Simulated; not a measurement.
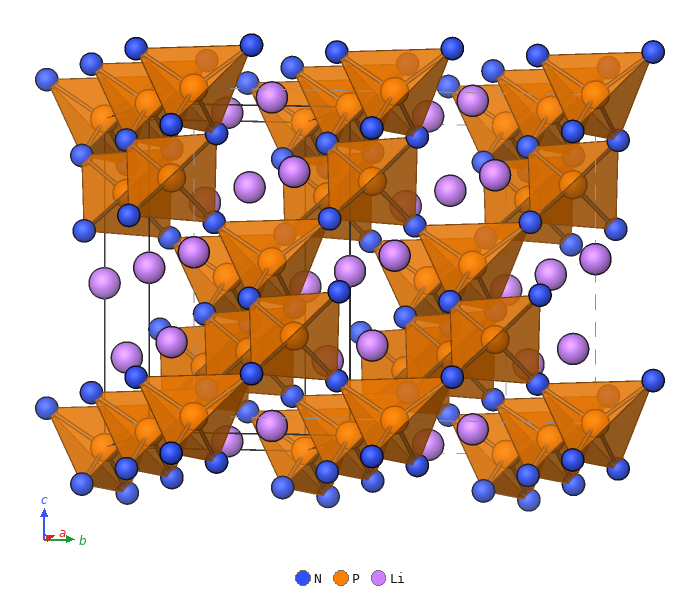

Polyhedra are drawn about P (bonds: N–P below 1.8 Å); other atoms are plain spheres.

System LiPN2 (space group I-42d, No. 122); source of the atomic positions: coordinates from a relaxation with the program, DFT, PAW plane waves, r2scan.

### What figure surrounds each P atom, and what does it share with the other drawn polyhedra?

P: PN4 tetrahedron, sharing corners with four neighbours.

### How do these polyhedra hang together as a whole?

They form a three-dimensional framework of corner-sharing tetrahedra.

### How far apart are the centres of linked polyhedra?

Centre to centre across a shared corner: 2.90 Å.

Time and hardware: the run behind this (8 atoms in its input) took 78 s on 2 threads of Intel Xeon Platinum 8488C (Sapphire Rapids). The host was shared, so the time is rough. The program was a development build.
